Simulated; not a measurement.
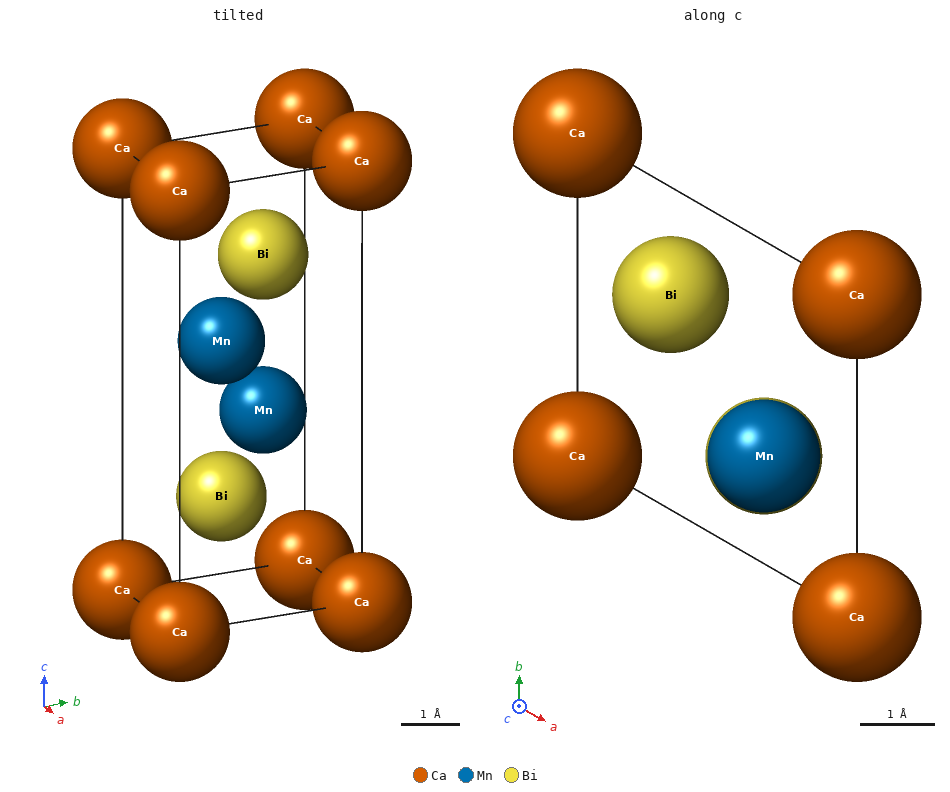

View slightly off an axis and along the c axis, drawn as a spheres-only model. The frame is the conventional unit cell; atoms at its boundary are shown with their periodic copies.

> What composition does the cell have?

CaMn$_{2}$Bi$_{2}$. The cell holds 1 Ca, 2 Mn, 2 Bi, counting shared atoms by their share.

> What are the crystal system and the lattice centring?

Primitive hexagonal lattice; the crystal system is trigonal.

> Name the space group.

P-3m1 (No. 164), with Ca on 1a, Mn on 2d and Bi on 2d.

> Structure type?

CaAl₂Si₂ type.

The initial geometry was a structure listed in the Materials Project. The structure drawn was relaxed with DFT PBEsol, scalar-relativistic, plane waves, PAW.

Time and hardware: a run of the PBEsol cell relaxation behind this took 4.3 min of wall time on 2 threads of Intel Xeon 6975P-C (Granite Rapids). Shared host; development build.
